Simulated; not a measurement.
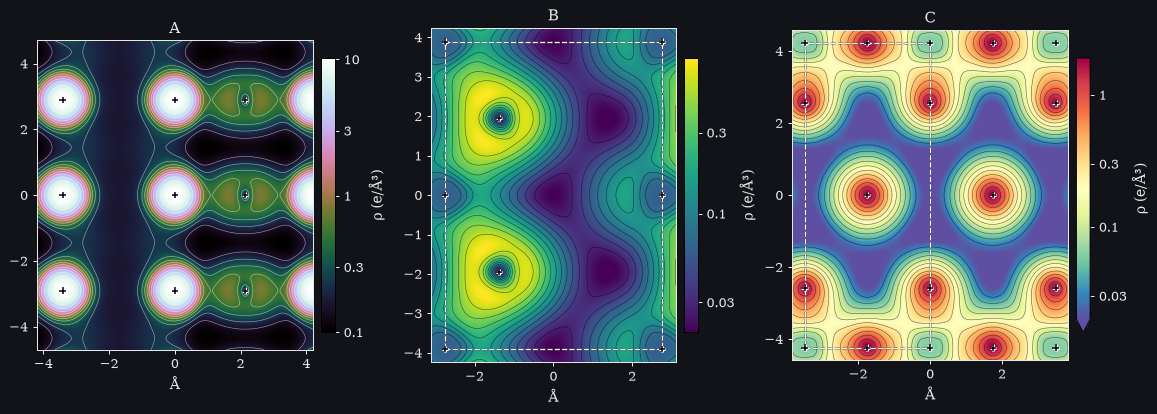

The valence pseudo-density of 3 systems, each on a plane through atoms (crosses mark nuclei in the plane).

Method: DFT PBE, scalar-relativistic, plane waves, PAW.

System 1: Ti₄B, the (100) plane of the conventional cell. Space group I4/mmm; a structure taken from a database or generated by program, which may or may not match a known phase; computed without spin polarisation.

```
Ti B
1.0
     7.69713    0.00000    0.00000
     0.00000    7.69713    0.00000
     0.00000    0.00000    2.90197
Ti B
8 2
Direct
  0.72182 0.00000 0.00000
  0.22182 0.50000 0.50000
  0.27818 0.00000 0.00000
  0.77818 0.50000 0.50000
  0.00000 0.72182 0.00000
  0.50000 0.22182 0.50000
  0.00000 0.27818 0.00000
  0.50000 0.77818 0.50000
  0.00000 0.00000 0.00000
  0.50000 0.50000 0.50000
```

System 2: AlH₄, the (010) plane of the conventional cell. Space group I4/mmm; a structure taken from a database or generated by program, which may or may not match a known phase; computed without spin polarisation.

```
CELL_PARAMETERS angstrom
3.48410 0.00000 0.00000
0.00000 3.48410 0.00000
0.00000 0.00000 8.46508
ATOMIC_POSITIONS crystal
Al 0.00000 0.00000 0.00000
Al 0.50000 0.50000 0.50000
H 0.00000 0.00000 0.19678
H 0.50000 0.50000 0.69678
H 0.00000 0.00000 0.80322
H 0.50000 0.50000 0.30322
H 0.00000 0.50000 0.00000
H 0.50000 0.00000 0.50000
H 0.50000 0.00000 0.00000
H 0.00000 0.50000 0.50000
```

System 3: AlP, the (110) plane of the conventional cell. Space group F-43m; a structure taken from a database or generated by program, which may or may not match a known phase.

```
CELL_PARAMETERS angstrom
5.50680 0.00000 0.00000
0.00000 0.00000 -5.50680
0.00000 5.50680 0.00000
ATOMIC_POSITIONS crystal
Al 0.50000 0.50000 0.00000
Al 0.00000 0.50000 0.50000
Al 0.00000 0.00000 0.00000
Al 0.50000 0.00000 0.50000
P 0.25000 0.75000 0.25000
P 0.75000 0.75000 0.75000
P 0.75000 0.25000 0.25000
P 0.25000 0.25000 0.75000
```

Q: Which map belongs to which system?

A: Panel A is system 1, Ti₄B: the plane holds Ti and B. Ti–B (2.14 Å): the density is about 0.54 e/Å³ at the midpoint. Panel B is system 3, AlP: the plane holds Al and P. Al–P (2.38 Å): the density is about 0.51 e/Å³ at the midpoint. Panel C is system 2, AlH₄: the plane holds Al and H. Al–H (1.67 Å): ρ is about 0.37 e/Å³ halfway.

Wall time of the runs: PBE single point (2 atoms), 32 s; PBE cell relaxation (2 runs, 5 atoms), 75 s to 3.9 min each. They ran on one thread of Intel Xeon at 2.7 GHz. Launch command: `dft run input.yaml --threads 1 --pin off --max-ram 2560MiB --backend cpu --events-out ev --progress --plain --runs-dir out`. Each time covers all that its run computed. The hosts were shared with other jobs. The program was a development build.
